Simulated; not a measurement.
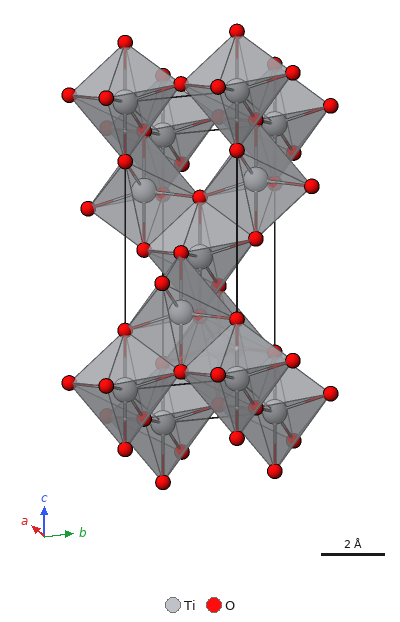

Figure 1. The structure (polyhedral view of the cell 2 times as large as that of the calculation, set on its symmetry axes, seen at an oblique angle; polyhedra are completed across the faces of the cell).

Single-point calculation, with input and output: TiO$_{2}$

The run: single-point calculation of TiO$_{2}$ (I4₁/amd, 6 atoms in the cell). Method and program: DFT PBE, scalar-relativistic, plane waves, PAW, no spin polarisation.

The structure derives from an entry of the Crystallography Open Database.

The program's output:
```
basis.fft_grid_basis auto: the FFT boxes are laid along the combinations [[1, 0, 1], [0, 1, 1], [0, 0, 1]] of the cell's own vectors, 3.799, 3.799 and 5.543 Å long. The dense box has 27×27×40 points. Along the cell's own vectors, as sized, it would have 40×40×40, 2.19 times as many. Of the 16 symmetry operations that the crystal satisfies within crystal.symmetry.tolerance (time reversal apart; of a slab, those that keep its plane) the dense box along the cell's own vectors carries 16, and the one as laid loses 14 of those. basis.fft_grid_basis: typed keeps the cell's own vectors: state it where this run's energies or levels are differenced outside the engine with another run's, or held beside a run that keeps those vectors.
Engine: dft, aarch64-unknown-linux-gnu
Pseudopotentials: kind: paw
Pseudopotential: Ti, paw, valence charge 12, recommended cutoff 420 eV (normal), Ti.paw
Pseudopotential: O, paw, valence charge 6, recommended cutoff 420 eV (normal), O.paw
Functional definition: PBE
  parameter kappa = 0.804
  parameter beta = 0.06672455060314922
  exchange = pbe_x(kappa = kappa, mu = beta*pi^2/3)
  correlation = pbe_c(beta = beta)
Crystal: 6 atoms, lattice volume = 69.984 Å³
Basis set: ecut = 420 eV, 1365 PW (Γ), FFT grids on a1+a3, a2+a3, a3, exchange–correlation on 54×54×80 points (8 copies of the dense FFT grid, shifted against one another)
Bands: 30, of which v1, the nominal top of the filled ones, is band 24 counted from 1 (23 counted from 0)
Symmetry: 16 space group operations
Space group: I41/amd (ITA 141), of the structure as read, at distance tolerance 4.1e-5 Å
k-points: 102 of 1000
Non-local potential: Ti, projectors of the file, l = 0: 3, l = 1: 2, l = 2: 3, l = 3: 1
Non-local potential: O, projectors of the file, l = 0: 2, l = 1: 2, l = 2: 1
PAW form: soft (Blöchl's): semilocal exchange-correlation on the pseudo side does not see the compensation charge
PAW one-centre angular grid: Ti, 590 points (default); XC on 64 Gauss nodes
PAW one-centre angular grid: O, 110 points (default); XC on 64 Gauss nodes
Initial density: superposition of atomic densities (neutral atoms: chi_scale 0, normalization atom), corrected by the library's trained network
Initial wavefunctions: pseudopotential atomic-orbital guess
Functional: x = pbe(κ = 0.804, μ = 0.2195149727645171), c = pbe(β = 0.06672455060314922)
SCF iter   1: F=—  HF=-7277.497940 eV  |F-HF|=—  |Δ(HF+E_count)|=         —  Δρ=3.23e-3  dr2=2.13e-3  ethr=1.77e-3  ⟨swp⟩=5.3  Hψ=12648  notcnv=0
preconditioner: auto → Resta (q_TF=auto, 2.562 Å⁻¹)  ε∞=8.0  [insulator: Δε(μ)=2.140 eV  Ē_g=9.506 eV  σ=0.010 eV  W_gap=1.00  n_scr=22 (ndim 8)  ℏωp=25.1 eV  f_vac=0.107  D(μ)=0.00/eV (n_scr^D=0)  ε∞_Penn≈8.0]
SCF iter   2: F=—  HF=-7277.499328 eV  |F-HF|=—  |Δ(HF+E_count)|=   1.39e-3  Δρ=1.73e-3  dr2=6.34e-4  ethr=4.45e-6  ⟨swp⟩=2.7  Hψ=5650  notcnv=0  defer=173
SCF iter   3: F=—  HF=-7277.499997 eV  |F-HF|=—  |Δ(HF+E_count)|=   6.70e-4  Δρ=8.55e-4  dr2=3.72e-4  ethr=1.32e-6  ⟨swp⟩=2.0  Hψ=4958  notcnv=0  defer=173
SCF iter   4: F=—  HF=-7277.500059 eV  |F-HF|=—  |Δ(HF+E_count)|=   6.18e-5  Δρ=1.50e-4  dr2=1.20e-5  ethr=7.74e-7  ⟨swp⟩=2.0  Hψ=4547  notcnv=0  defer=173
SCF iter   5: F=—  HF=-7277.499889 eV  |F-HF|=—  |Δ(HF+E_count)|=   1.71e-4  Δρ=4.74e-5  dr2=1.19e-6  ethr=2.49e-8  ⟨swp⟩=2.6  Hψ=5233  notcnv=0  defer=173
SCF iter   6: F=-7277.499890 eV  HF=-7277.499890 eV  |F-HF|=2.33e-7  |Δ(HF+E_count)|=   1.10e-6  Δρ=1.41e-5  dr2=9.44e-8  ethr=2.08e-10  ⟨swp⟩=6.4  Hψ=14200  notcnv=0
SCF 1 converged in 6 iterations: F = -7277.499890 eV  dr2 = 9.44e-8
  greatest PAW one-centre occupation: 0.999 electrons in one spin orbital (limit 2), on the Ti atom at site 1 (counted from 0), in its partial waves of l = 0
```

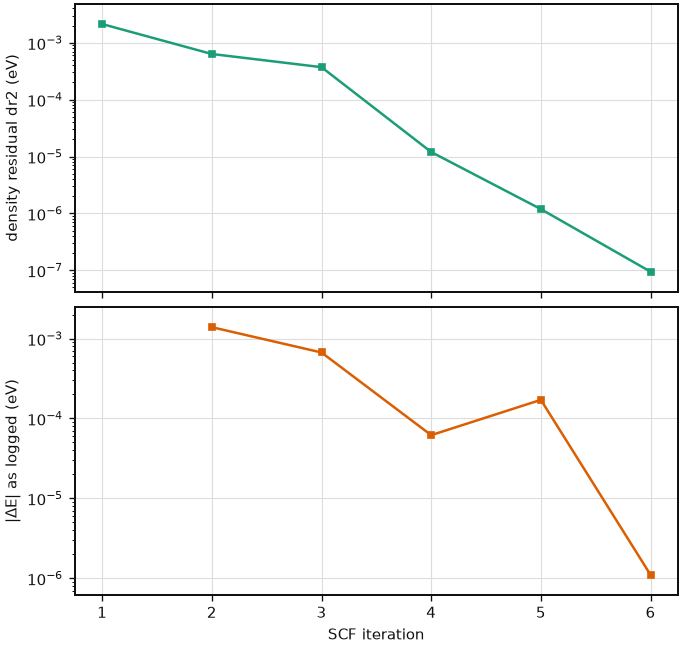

Figure 2. Convergence of the self-consistent field: density residual dr2 and size of the energy change against the SCF iteration. The residual falls at every step.

```
NSCF: frozen V_eff on 30 k-points
NSCF: frozen V_eff on 30 k-points
NSCF: frozen V_eff on 30 k-points
NSCF: frozen V_eff on 25 k-points
NSCF: frozen V_eff on 10 k-points
NSCF: frozen V_eff on 9 k-points
NSCF: frozen V_eff on 9 k-points
NSCF: frozen V_eff on 6 k-points
NSCF: frozen V_eff on 9 k-points
NSCF: frozen V_eff on 3 k-points
NSCF: frozen V_eff on 6 k-points
NSCF: frozen V_eff on 3 k-points
NSCF: frozen V_eff on 3 k-points
SCF converged after 6 iterations
Free energy (F): -7277.499890 eV
Harris-Foulkes:  -7277.499890 eV  (|F-HF|=2.33e-7)
Internal energy: -7277.499890 eV  (E = F + TS)
E sigma→0 (E₀):  -7277.499890 eV
Fermi energy:    8.032606 eV
--- Per-component energies (eV) ---
  E_band       = -471.237568
  E_kinetic    = 1244.871012
  E_local      = -3615.907572  (includes V_loc(G=0)·N_el)
  E_nonlocal   = 196.372005
  E_hartree    = 1400.985216
  E_xc         = -492.102994
  E_vxc        = -623.124955  (∫ρ·V_xc dr)
  E_paw        = -2721.734320  (= ΣΔE_a)
  E_vpaw       = -475.434976  (= ΣTr[D̂ρ^β])
  E_aug_tail   = 0.010154  (compensation charges beyond the density's cutoff)
  E_ewald      = -3289.993391
  E_smearing   = -0.000000  (= −TS)
  E_closure    = -0.000000  (closes the sum)
  Σ components = -7277.499890   (vs F -7277.499890, Δ=0.00e0)
--- Forces (eV/Å), atoms counted from 1 ---
  atom   1  Ti     0.00000000    -0.00000000    -0.00000000
  atom   2  Ti     0.00000000     0.00000000     0.00000000
  atom   3  O      0.00000000     0.00000000     0.00059122
  atom   4  O     -0.00000000     0.00000000     0.00059122
  atom   5  O     -0.00000000     0.00000000    -0.00059122
  atom   6  O      0.00000000    -0.00000000    -0.00059122
  max |Σ_I F_I| component: 5.85e-18 eV/Å
--- Stress (GPa, compression-positive) ---
        0.002269      -0.000000       0.000000
       -0.000000       0.002269      -0.000000
        0.000000      -0.000000       0.049387
  P = ⅓ Tr σ = 0.0180 GPa (0.180 kbar)
--- Band table (eV; the first three rows and the last of 102) ---
  k-point 0: bands = ["-49.4278", "-49.3760", "-25.8683", "-25.6518", "-25.6518", "-25.5897", "-25.5897", "-25.5130", "-10.5810", "-9.5614", "-9.4876", "-9.1072", "3.0932", "3.1971", "3.1971", "3.6000", "4.9846", "4.9846", "5.0119", "6.1831", "6.1831", "6.1917", "6.5549", "6.5549", "9.1001", "9.7685", "10.9564", "10.9564", "10.9622", "10.9622"]
  k-point 1: bands = ["-49.4262", "-49.3769", "-25.8671", "-25.6683", "-25.6575", "-25.5990", "-25.5901", "-25.5101", "-10.4888", "-9.5067", "-9.4489", "-9.0833", "2.9979", "3.0813", "3.0874", "3.6144", "4.7916", "5.0735", "5.1216", "5.9642", "5.9830", "6.0961", "6.2380", "6.6699", "9.5085", "9.8311", "10.5335", "10.7385", "10.7950", "10.9077"]
  k-point 2: bands = ["-49.4215", "-49.3796", "-25.8639", "-25.7079", "-25.6720", "-25.6235", "-25.5890", "-25.5081", "-10.2343", "-9.3692", "-9.3427", "-9.0227", "2.6299", "2.8488", "3.0404", "3.7104", "4.3886", "4.8727", "5.0814", "5.3422", "5.4067", "5.8494", "6.3832", "6.7746", "9.8665", "10.0896", "10.2579", "10.5620", "10.6023", "11.0319"]
  k-point 101: bands = ["-49.4019", "-49.4019", "-25.6935", "-25.6935", "-25.6722", "-25.6722", "-25.5690", "-25.5690", "-10.0359", "-10.0359", "-9.3549", "-9.3549", "3.2747", "3.2747", "3.3455", "3.3455", "5.0061", "5.0061", "5.6456", "5.6456", "5.7415", "5.7415", "6.8736", "6.8736", "9.4235", "9.4235", "10.6848", "10.6848", "11.2435", "11.2435"]
```

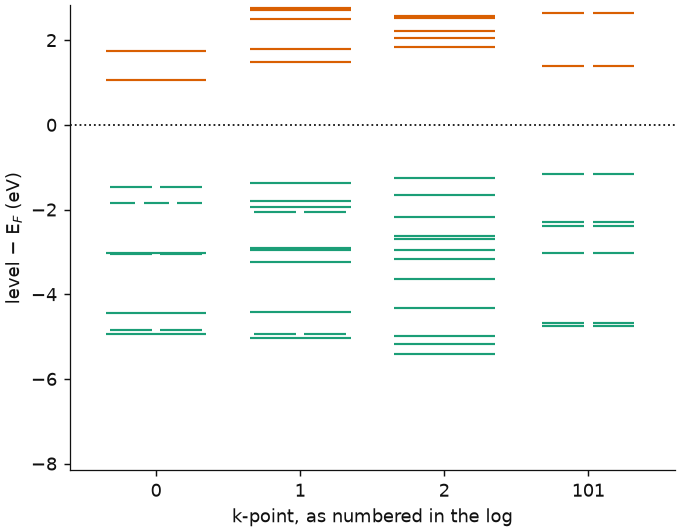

Figure 3. Kohn–Sham levels near the Fermi level (dotted) at the few k-points that the log prints; levels within 0.02 eV of each other stand side by side. Among these points the highest filled and lowest empty levels are 2.23 eV apart; the gap on the full mesh, 2.13 eV, has an edge at a point that isn't printed.

This output came from the following input.

The input:
```yaml
crystal:
  lattice:
    - [-1.8996082684, 1.8996082684, 4.8485069563]
    - [1.8996082684, -1.8996082684, 4.8485069563]
    - [1.8996082684, 1.8996082684, -4.8485069563]
  atoms:
    - { symbol: Ti, position: [0.0, 0.0, 0.0] }
    - { symbol: Ti, position: [0.75, 0.25, 0.5] }
    - { symbol: O, position: [0.2064947465, 0.2064947465, 0.0] }
    - { symbol: O, position: [0.9564947465, 0.4564947465, 0.5] }
    - { symbol: O, position: [0.5435052535, 0.0435052535, 0.5] }
    - { symbol: O, position: [0.7935052535, 0.7935052535, 0.0] }
basis:
  ecutwfc: 420
  xc_grid: 2
kpoints:
  mp_grid: { grid: [10, 10, 10] }
  band_path: { path: [VBM, CBM], npoints: 2 }
hamiltonian:
  xc: pbe
scf:
  occupations: { method: gaussian, width: 0.01 }
output:
  forces: true
  stress: true
  eigenvalues: true
```

Command:
```bash
dft run input.yaml --threads 8 --pin off --max-ram 22528MiB --backend cpu --events-out ev --progress --plain --runs-dir out
```

Results in brief:

| quantity | value |
| --- | --- |
| outcome | converged |
| space group (tolerance 0.01 Å) | I4₁/amd (141) |
| electrons treated | 48 |
| free energy | −7277.4999 eV |
| Fermi energy | 8.033 eV |
| gap on the k-point mesh | 2.13 eV |
| gap on the band path | 2.12 eV |
| pressure | 0.02 GPa |
| largest force (length of the vector) | 0.001 eV/Å |
| hardware | 8 threads of Arm Neoverse V2, 24 GiB of memory available, shared host |
| wall time | 2.4 s (CPU time 16 s) |
| peak memory | 0.53 GiB |
